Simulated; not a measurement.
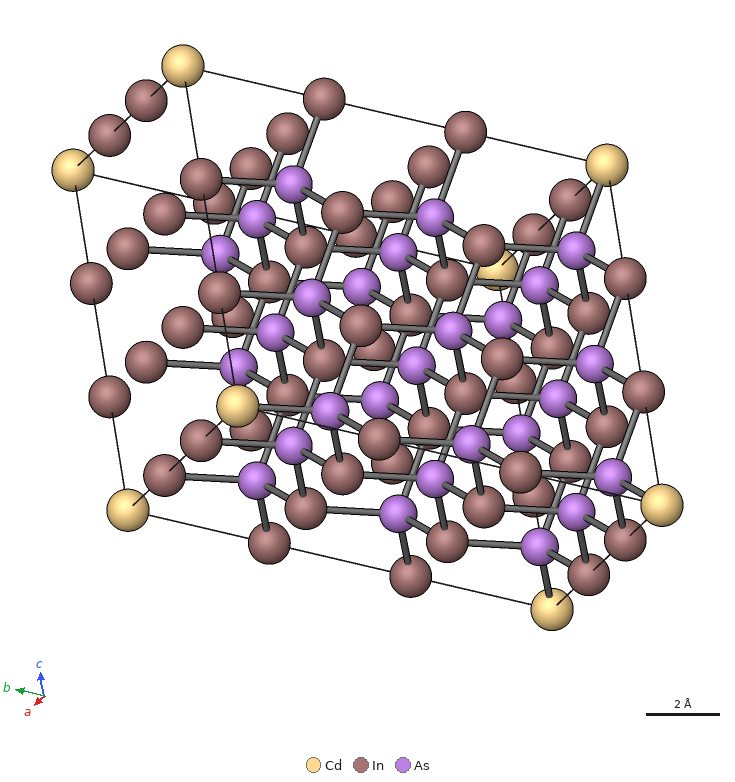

Figure 1. The input geometry (ball-and-stick view of the cell of the calculation, seen at an oblique angle). Near neighbours in the crystal (not all of them lie inside the picture): Cd has 4 As at 2.61 Å; In has 4 As at 2.61 Å; As has 1 Cd at 2.61 Å and 3 In at 2.61 Å; As has 4 In at 2.61 Å.

## Field-gradient calculation of CdIn26As27 (charge −1) (part 1 of 2)

System: CdIn26As27 (defect cell, 54 atoms in the cell, total charge −1).
Method: DFT, RPBE, plane waves, PAW, no spin polarisation.

The structure derives from an entry of the Crystallography Open Database.

**Input file**
```yaml
crystal:
  lattice:
    - [0.0, 9.054, 9.054]
    - [9.054, 0.0, 9.054]
    - [9.054, 9.054, 0.0]
  atoms:
    - { symbol: Cd, position: [0.0, 0.0, 0.0] }
    - { symbol: In, position: [0.0, 0.0, 0.3333333333] }
    - { symbol: In, position: [0.0, 0.0, 0.6666666667] }
    - { symbol: In, position: [0.0, 0.3333333333, 0.0] }
    - { symbol: In, position: [0.0, 0.3333333333, 0.3333333333] }
    - { symbol: In, position: [0.0, 0.3333333333, 0.6666666667] }
    - { symbol: In, position: [0.0, 0.6666666667, 0.0] }
    - { symbol: In, position: [0.0, 0.6666666667, 0.3333333333] }
    - { symbol: In, position: [0.0, 0.6666666667, 0.6666666667] }
    - { symbol: In, position: [0.3333333333, 0.0, 0.0] }
    - { symbol: In, position: [0.3333333333, 0.0, 0.3333333333] }
    - { symbol: In, position: [0.3333333333, 0.0, 0.6666666667] }
    - { symbol: In, position: [0.3333333333, 0.3333333333, 0.0] }
    - { symbol: In, position: [0.3333333333, 0.3333333333, 0.3333333333] }
    - { symbol: In, position: [0.3333333333, 0.3333333333, 0.6666666667] }
    - { symbol: In, position: [0.3333333333, 0.6666666667, 0.0] }
    - { symbol: In, position: [0.3333333333, 0.6666666667, 0.3333333333] }
    - { symbol: In, position: [0.3333333333, 0.6666666667, 0.6666666667] }
    - { symbol: In, position: [0.6666666667, 0.0, 0.0] }
    - { symbol: In, position: [0.6666666667, 0.0, 0.3333333333] }
    - { symbol: In, position: [0.6666666667, 0.0, 0.6666666667] }
    - { symbol: In, position: [0.6666666667, 0.3333333333, 0.0] }
    - { symbol: In, position: [0.6666666667, 0.3333333333, 0.3333333333] }
    - { symbol: In, position: [0.6666666667, 0.3333333333, 0.6666666667] }
    - { symbol: In, position: [0.6666666667, 0.6666666667, 0.0] }
    - { symbol: In, position: [0.6666666667, 0.6666666667, 0.3333333333] }
    - { symbol: In, position: [0.6666666667, 0.6666666667, 0.6666666667] }
    - { symbol: As, position: [0.0833333333, 0.0833333333, 0.0833333333] }
    - { symbol: As, position: [0.0833333333, 0.0833333333, 0.4166666667] }
    - { symbol: As, position: [0.0833333333, 0.0833333333, 0.75] }
    - { symbol: As, position: [0.0833333333, 0.4166666667, 0.0833333333] }
    - { symbol: As, position: [0.0833333333, 0.4166666667, 0.4166666667] }
    - { symbol: As, position: [0.0833333333, 0.4166666667, 0.75] }
    - { symbol: As, position: [0.0833333333, 0.75, 0.0833333333] }
    - { symbol: As, position: [0.0833333333, 0.75, 0.4166666667] }
    - { symbol: As, position: [0.0833333333, 0.75, 0.75] }
    - { symbol: As, position: [0.4166666667, 0.0833333333, 0.0833333333] }
    - { symbol: As, position: [0.4166666667, 0.0833333333, 0.4166666667] }
    - { symbol: As, position: [0.4166666667, 0.0833333333, 0.75] }
    - { symbol: As, position: [0.4166666667, 0.4166666667, 0.0833333333] }
    - { symbol: As, position: [0.4166666667, 0.4166666667, 0.4166666667] }
    - { symbol: As, position: [0.4166666667, 0.4166666667, 0.75] }
    - { symbol: As, position: [0.4166666667, 0.75, 0.0833333333] }
    - { symbol: As, position: [0.4166666667, 0.75, 0.4166666667] }
    - { symbol: As, position: [0.4166666667, 0.75, 0.75] }
    - { symbol: As, position: [0.75, 0.0833333333, 0.0833333333] }
    - { symbol: As, position: [0.75, 0.0833333333, 0.4166666667] }
    - { symbol: As, position: [0.75, 0.0833333333, 0.75] }
    - { symbol: As, position: [0.75, 0.4166666667, 0.0833333333] }
    - { symbol: As, position: [0.75, 0.4166666667, 0.4166666667] }
    - { symbol: As, position: [0.75, 0.4166666667, 0.75] }
    - { symbol: As, position: [0.75, 0.75, 0.0833333333] }
    - { symbol: As, position: [0.75, 0.75, 0.4166666667] }
    - { symbol: As, position: [0.75, 0.75, 0.75] }
total_charge: -1
kpoints:
  mp_grid: { grid: [2, 2, 2] }
scf:
  occupations: { method: fermi_dirac, width: 0.01 }
  lower_state_search: standard
hamiltonian:
  xc: rpbe
  pseudopotentials: { kind: paw }
output:
  forces: true
  stress: true
  populations: true
  efg:
    quadrupole_moments_barn: { In: 0.772, As: 0.311 }
    contact_densities: true
```

Run on 4 threads of Arm Neoverse V2, 24 GiB of memory available, shared host.

Launch command:
```bash
dft run input.yaml --threads 4 --pin off --max-ram 8192MiB --backend cpu --events-out ev --progress --plain --runs-dir out
```

**The program's output**
```
Cd, In: output.efg is read without spin–orbit coupling, which moves field gradients at and beside such atoms by some per cent and up to a factor of two; PAW files take it under magnetization.noncollinear and magnetization.spin_orbit
Engine: dft, aarch64-unknown-linux-gnu
Pseudopotentials: kind: paw
Pseudopotential: Cd, paw, valence charge 20, recommended cutoff 420 eV (normal), Cd.paw
Pseudopotential: In, paw, valence charge 13, recommended cutoff 420 eV (normal), In.paw
Pseudopotential: As, paw, valence charge 15, recommended cutoff 420 eV (normal), As.paw
Functional definition: RPBE
  parameter kappa = 0.804
  parameter beta = 0.06672455060314922
  exchange = rpbe_x(kappa = kappa, mu = beta*pi^2/3)
  correlation = pbe_c(beta = beta)
Crystal: 54 atoms, lattice volume = 1484.402 Å³
Basis set: ecut = 420 eV, 29003 PW (Γ), exchange–correlation on 180×180×180 points (8 copies of the dense FFT grid, shifted against one another)
Bands: 459, of which v1, the nominal top of the filled ones, is band 382 counted from 1 (381 counted from 0)
Symmetry: 24 space group operations
Space group: F-43m (ITA 216), of the structure as read, at distance tolerance 1.1e-4 Å
k-points: 3 of 8
Non-local potential: Cd, projectors of the file, l = 0: 3, l = 1: 2, l = 2: 2, l = 3: 1
Non-local potential: In, projectors of the file, l = 0: 2, l = 1: 2, l = 2: 2, l = 3: 2
Non-local potential: As, projectors of the file, l = 0: 2, l = 1: 2, l = 2: 3, l = 3: 1
PAW form: soft (Blöchl's): semilocal exchange-correlation on the pseudo side does not see the compensation charge
PAW frozen core: Cd, regenerated for the run's functional, and the local potential with it (the file was generated under x = pbe(κ = 0.804, μ = 0.2195149727645171), c = pbe(β = 0.06672455060314922))
PAW frozen core: In, regenerated for the run's functional, and the local potential with it (the file was generated under x = pbe(κ = 0.804, μ = 0.2195149727645171), c = pbe(β = 0.06672455060314922))
PAW frozen core: As, regenerated for the run's functional, and the local potential with it (the file was generated under x = pbe(κ = 0.804, μ = 0.2195149727645171), c = pbe(β = 0.06672455060314922))
PAW one-centre angular grid: Cd, 590 points (default); XC on 64 Gauss nodes
PAW one-centre angular grid: In, 590 points (default); XC on 64 Gauss nodes
PAW one-centre angular grid: As, 590 points (default); XC on 64 Gauss nodes
Initial density: superposition of atomic densities (neutral atoms scaled as one to the charged cell's electrons: chi_scale 0, normalization atom), corrected by the library's trained network
Initial wavefunctions: pseudopotential atomic-orbital guess
Functional: x = rpbe, c = pbe(β = 0.06672455060314922)
SCF iter   1: F=—  HF=-285301.998069 eV  |F-HF|=—  |Δ(HF+E_count)|=         —  Δρ=3.31e-3  dr2=2.55e-1  ethr=1.77e-3  ⟨swp⟩=6.0  Hψ=4884  notcnv=0  defer=38
preconditioner: auto → LDOS  [insulator: Δε(μ)=0.940 eV  Ē_g=13.825 eV  σ=0.010 eV  W_gap=0.67  n_scr=338 (ndim 8)  ℏωp=21.2 eV  f_vac=0.106  D(μ)=16.67/eV (n_scr^D=64)  ε∞_Penn≈3.4  β→1.0]
SCF iter   2: F=—  HF=-285301.919703 eV  |F-HF|=—  |Δ(HF+E_count)|=   7.84e-2  Δρ=1.55e-3  dr2=6.24e-2  ethr=3.34e-5  ⟨swp⟩=3.0  Hψ=2777  notcnv=0  defer=206
SCF iter   3: F=—  HF=-285301.901000 eV  |F-HF|=—  |Δ(HF+E_count)|=   1.87e-2  Δρ=3.42e-4  dr2=3.09e-3  ethr=8.16e-6  ⟨swp⟩=3.3  Hψ=2358  notcnv=0  defer=206
SCF iter   4: F=—  HF=-285301.899325 eV  |F-HF|=—  |Δ(HF+E_count)|=   1.68e-3  Δρ=8.94e-5  dr2=4.40e-4  ethr=4.04e-7  ⟨swp⟩=2.0  Hψ=2342  notcnv=0  defer=206
SCF iter   5: F=—  HF=-285301.899365 eV  |F-HF|=—  |Δ(HF+E_count)|=   4.07e-5  Δρ=5.07e-5  dr2=1.28e-4  ethr=5.76e-8  ⟨swp⟩=2.0  Hψ=2282  notcnv=0  defer=206
SCF iter   6: F=—  HF=-285301.899360 eV  |F-HF|=—  |Δ(HF+E_count)|=   5.75e-6  Δρ=2.21e-5  dr2=4.17e-5  ethr=1.67e-8  ⟨swp⟩=2.0  Hψ=1901  notcnv=0  defer=206
SCF iter   7: F=—  HF=-285301.900038 eV  |F-HF|=—  |Δ(HF+E_count)|=   6.79e-4  Δρ=1.09e-5  dr2=1.02e-5  ethr=5.46e-9  ⟨swp⟩=2.0  Hψ=1483  notcnv=0  defer=206
SCF iter   8: F=—  HF=-285301.900036 eV  |F-HF|=—  |Δ(HF+E_count)|=   2.07e-6  Δρ=4.92e-6  dr2=1.32e-6  ethr=1.34e-9  ⟨swp⟩=2.0  Hψ=1445  notcnv=0  defer=206
SCF iter   9: F=-285301.900036 eV  HF=-285301.900036 eV  |F-HF|=9.55e-9  |Δ(HF+E_count)|=   2.10e-7  Δρ=1.76e-6  dr2=7.90e-8  ethr=1.31e-11  ⟨swp⟩=10.0  Hψ=7485  notcnv=0
SCF 1 converged in 9 iterations: F = -285301.900036 eV  dr2 = 7.90e-8
  greatest PAW one-centre occupation: 1.000 electrons in one spin orbital (limit 2), on the Cd atom at site 0 (counted from 0), in its partial waves of l = 0
```

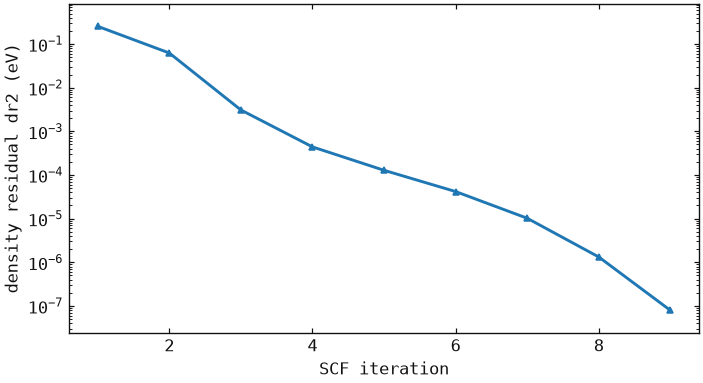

Figure 2. Convergence of the self-consistent field: density residual dr2 against the SCF iteration. The residual falls at every step.

```
SCF converged after 9 iterations
Free energy (F): -285301.900036 eV
Harris-Foulkes:  -285301.900036 eV  (|F-HF|=9.55e-9)
Internal energy: -285301.895262 eV  (E = F + TS)
E sigma→0 (E₀):  -285301.897649 eV
Entropy (-TS):   -0.004774 eV (-0.088 meV/atom)
Fermi energy:    8.158552 eV
--- Per-component energies (eV) ---
  E_band       = -8699.665766
  E_kinetic    = 9647.827431
  E_local      = -91008.125727  (includes V_loc(G=0)·N_el)
  E_nonlocal   = -8568.179105
  E_hartree    = 44158.827841
  E_xc         = -7943.232420
  E_vxc        = -4951.028141  (∫ρ·V_xc dr)
  E_paw        = -162048.206853  (= ΣΔE_a)
  E_vpaw       = -2137.807212  (= ΣTr[D̂ρ^β])
  E_aug_tail   = 0.000919  (compensation charges beyond the density's cutoff)
  E_ewald      = -69536.124240
  E_core_change = -4.683107  (= ΣΔE_core)
  E_smearing   = -0.004774  (= −TS)
  E_closure    = 0.000000  (closes the sum)
  E_deformation_potential = -13.662503  (in the stress; not in F)
  Σ components = -285301.900036   (vs F -285301.900036, Δ=0.00e0)
--- Forces (eV/Å), atoms counted from 1 ---
  atom   1  Cd     0.00000000    -0.00000000     0.00000000
  atom   2  In    -0.10778557    -0.10778557     0.23777896
  atom   3  In     0.10778557     0.10778557     0.23777896
  atom   4  In    -0.10778557     0.23777896    -0.10778557
  atom   5  In    -0.03947787     0.03947787     0.03947787
  atom   6  In    -0.23777896     0.10778557    -0.10778557
  atom   7  In     0.10778557     0.23777896     0.10778557
  atom   8  In    -0.23777896    -0.10778557     0.10778557
  atom   9  In    -0.03350153     0.03350153     0.03350153
  atom  10  In     0.23777896    -0.10778557    -0.10778557
  atom  11  In     0.03947787    -0.03947787     0.03947787
  atom  12  In     0.10778557    -0.23777896    -0.10778557
  atom  13  In     0.03947787     0.03947787    -0.03947787
  atom  14  In    -0.03947787    -0.03947787    -0.03947787
  atom  15  In     0.00000000    -0.00000000    -0.03459080
  atom  16  In     0.10778557    -0.10778557    -0.23777896
  atom  17  In     0.00000000    -0.03459080     0.00000000
  atom  18  In     0.03459080    -0.00000000    -0.00000000
  atom  19  In     0.23777896     0.10778557     0.10778557
  atom  20  In    -0.10778557    -0.23777896     0.10778557
  atom  21  In     0.03350153    -0.03350153     0.03350153
  atom  22  In    -0.10778557     0.10778557    -0.23777896
  atom  23  In    -0.03459080    -0.00000000     0.00000000
  atom  24  In     0.00000000     0.03459080     0.00000000
  atom  25  In     0.03350153     0.03350153    -0.03350153
  atom  26  In     0.00000000    -0.00000000     0.03459080
  atom  27  In    -0.03350153    -0.03350153    -0.03350153
  atom  28  As    -0.02542006    -0.02542006    -0.02542006
  atom  29  As    -0.00000000     0.00000000    -0.07186478
  atom  30  As     0.02542006     0.02542006    -0.02542006
  atom  31  As    -0.00000000    -0.07186478    -0.00000000
  atom  32  As     0.07186478     0.00000000    -0.00000000
  atom  33  As     0.03103431    -0.03103431     0.02134007
  atom  34  As     0.02542006    -0.02542006     0.02542006
  atom  35  As     0.03103431     0.02134007    -0.03103431
  atom  36  As    -0.02134007    -0.03103431    -0.03103431
  atom  37  As    -0.07186478     0.00000000    -0.00000000
  atom  38  As    -0.00000000     0.07186478    -0.00000000
  atom  39  As    -0.03103431     0.03103431     0.02134007
  atom  40  As    -0.00000000     0.00000000     0.07186478
  atom  41  As     0.00798370     0.00798370     0.00798370
  atom  42  As    -0.00798370    -0.00798370     0.00798370
  atom  43  As    -0.03103431     0.02134007     0.03103431
  atom  44  As    -0.00798370     0.00798370    -0.00798370
  atom  45  As    -0.02134007     0.03103431     0.03103431
  atom  46  As    -0.02542006     0.02542006     0.02542006
  atom  47  As     0.02134007     0.03103431    -0.03103431
  atom  48  As    -0.03103431    -0.02134007    -0.03103431
  atom  49  As     0.02134007    -0.03103431     0.03103431
  atom  50  As     0.00798370    -0.00798370    -0.00798370
  atom  51  As     0.03103431    -0.02134007     0.03103431
  atom  52  As    -0.03103431    -0.03103431    -0.02134007
  atom  53  As     0.03103431     0.03103431    -0.02134007
  atom  54  As    -0.00000000     0.00000000     0.00000000
  max |Σ_I F_I| component: 8.95e-16 eV/Å
--- Stress (GPa, compression-positive) ---
        5.992913       0.000000      -0.000000
        0.000000       5.992913       0.000000
       -0.000000       0.000000       5.992913
  P = ⅓ Tr σ = 5.9929 GPa (59.929 kbar)
--- PAW observables at the nuclei: V_zz in 10²¹ V/m², potentials from the cell's mean, atoms counted from 1 ---
  atom   1  Cd V_zz =    +0.000000   η = 0.0000   by run symmetry: forbidden
            electrostatic potential = -7705.712017 V   contact ρ = 1036459.197142 e/Å³
  atom   2  In V_zz =    -1.844079   η = 0.3965   by run symmetry: allowed   C_q = -34.4232 MHz
            electrostatic potential = -7937.140755 V   contact ρ = 1133591.929575 e/Å³
  atom   3  In V_zz =    -1.844079   η = 0.3965   by run symmetry: allowed   C_q = -34.4232 MHz
            electrostatic potential = -7937.140755 V   contact ρ = 1133591.929575 e/Å³
  atom   4  In V_zz =    -1.844079   η = 0.3965   by run symmetry: allowed   C_q = -34.4232 MHz
            electrostatic potential = -7937.140755 V   contact ρ = 1133591.929575 e/Å³
  atom   5  In V_zz =    +0.404614   η = 0.0000   by run symmetry: allowed   C_q = +7.5529 MHz
            electrostatic potential = -7937.034751 V   contact ρ = 1133591.833015 e/Å³
  atom   6  In V_zz =    -1.844079   η = 0.3965   by run symmetry: allowed   C_q = -34.4232 MHz
            electrostatic potential = -7937.140755 V   contact ρ = 1133591.929575 e/Å³
  atom   7  In V_zz =    -1.844079   η = 0.3965   by run symmetry: allowed   C_q = -34.4232 MHz
            electrostatic potential = -7937.140755 V   contact ρ = 1133591.929575 e/Å³
  atom   8  In V_zz =    -1.844079   η = 0.3965   by run symmetry: allowed   C_q = -34.4232 MHz
            electrostatic potential = -7937.140755 V   contact ρ = 1133591.929575 e/Å³
  atom   9  In V_zz =    +0.337682   η = 0.0000   by run symmetry: allowed   C_q = +6.3035 MHz
            electrostatic potential = -7937.035321 V   contact ρ = 1133591.919153 e/Å³
  atom  10  In V_zz =    -1.844079   η = 0.3965   by run symmetry: allowed   C_q = -34.4232 MHz
            electrostatic potential = -7937.140755 V   contact ρ = 1133591.929575 e/Å³
  atom  11  In V_zz =    +0.404614   η = 0.0000   by run symmetry: allowed   C_q = +7.5529 MHz
            electrostatic potential = -7937.034751 V   contact ρ = 1133591.833015 e/Å³
  atom  12  In V_zz =    -1.844079   η = 0.3965   by run symmetry: allowed   C_q = -34.4232 MHz
            electrostatic potential = -7937.140755 V   contact ρ = 1133591.929575 e/Å³
  atom  13  In V_zz =    +0.404614   η = 0.0000   by run symmetry: allowed   C_q = +7.5529 MHz
            electrostatic potential = -7937.034751 V   contact ρ = 1133591.833015 e/Å³
  atom  14  In V_zz =    +0.404614   η = 0.0000   by run symmetry: allowed   C_q = +7.5529 MHz
            electrostatic potential = -7937.034751 V   contact ρ = 1133591.833015 e/Å³
  atom  15  In V_zz =    -0.218721   η = 0.8099   by run symmetry: allowed   C_q = -4.0828 MHz
            electrostatic potential = -7937.003213 V   contact ρ = 1133591.997239 e/Å³
  atom  16  In V_zz =    -1.844079   η = 0.3965   by run symmetry: allowed   C_q = -34.4232 MHz
            electrostatic potential = -7937.140755 V   contact ρ = 1133591.929575 e/Å³
  atom  17  In V_zz =    -0.218721   η = 0.8099   by run symmetry: allowed   C_q = -4.0828 MHz
            electrostatic potential = -7937.003213 V   contact ρ = 1133591.997239 e/Å³
  atom  18  In V_zz =    -0.218721   η = 0.8099   by run symmetry: allowed   C_q = -4.0828 MHz
            electrostatic potential = -7937.003213 V   contact ρ = 1133591.997239 e/Å³
  atom  19  In V_zz =    -1.844079   η = 0.3965   by run symmetry: allowed   C_q = -34.4232 MHz
            electrostatic potential = -7937.140755 V   contact ρ = 1133591.929575 e/Å³
  atom  20  In V_zz =    -1.844079   η = 0.3965   by run symmetry: allowed   C_q = -34.4232 MHz
            electrostatic potential = -7937.140755 V   contact ρ = 1133591.929575 e/Å³
  atom  21  In V_zz =    +0.337682   η = 0.0000   by run symmetry: allowed   C_q = +6.3035 MHz
            electrostatic potential = -7937.035321 V   contact ρ = 1133591.919153 e/Å³
  atom  22  In V_zz =    -1.844079   η = 0.3965   by run symmetry: allowed   C_q = -34.4232 MHz
            electrostatic potential = -7937.140755 V   contact ρ = 1133591.929575 e/Å³
  atom  23  In V_zz =    -0.218721   η = 0.8099   by run symmetry: allowed   C_q = -4.0828 MHz
            electrostatic potential = -7937.003213 V   contact ρ = 1133591.997239 e/Å³
  atom  24  In V_zz =    -0.218721   η = 0.8099   by run symmetry: allowed   C_q = -4.0828 MHz
            electrostatic potential = -7937.003213 V   contact ρ = 1133591.997239 e/Å³
  atom  25  In V_zz =    +0.337682   η = 0.0000   by run symmetry: allowed   C_q = +6.3035 MHz
            electrostatic potential = -7937.035321 V   contact ρ = 1133591.919153 e/Å³
  atom  26  In V_zz =    -0.218721   η = 0.8099   by run symmetry: allowed   C_q = -4.0828 MHz
            electrostatic potential = -7937.003213 V   contact ρ = 1133591.997239 e/Å³
  atom  27  In V_zz =    +0.337682   η = 0.0000   by run symmetry: allowed   C_q = +6.3035 MHz
            electrostatic potential = -7937.035321 V   contact ρ = 1133591.919153 e/Å³
  atom  28  As V_zz =    -7.350927   η = 0.0000   by run symmetry: allowed   C_q = -55.2786 MHz
            electrostatic potential = -4515.528067 V   contact ρ = 235624.730521 e/Å³
  atom  29  As V_zz =    -1.496463   η = 0.3891   by run symmetry: allowed   C_q = -11.2533 MHz
            electrostatic potential = -4515.237087 V   contact ρ = 235624.519396 e/Å³
  atom  30  As V_zz =    -7.350927   η = 0.0000   by run symmetry: allowed   C_q = -55.2786 MHz
            electrostatic potential = -4515.528067 V   contact ρ = 235624.730521 e/Å³
  atom  31  As V_zz =    -1.496463   η = 0.3891   by run symmetry: allowed   C_q = -11.2533 MHz
            electrostatic potential = -4515.237087 V   contact ρ = 235624.519396 e/Å³
  atom  32  As V_zz =    -1.496463   η = 0.3891   by run symmetry: allowed   C_q = -11.2533 MHz
            electrostatic potential = -4515.237087 V   contact ρ = 235624.519396 e/Å³
  atom  33  As V_zz =    +0.685295   η = 0.4120   by run symmetry: allowed   C_q = +5.1534 MHz
            electrostatic potential = -4515.186601 V   contact ρ = 235624.460802 e/Å³
  atom  34  As V_zz =    -7.350927   η = 0.0000   by run symmetry: allowed   C_q = -55.2786 MHz
            electrostatic potential = -4515.528067 V   contact ρ = 235624.730521 e/Å³
```
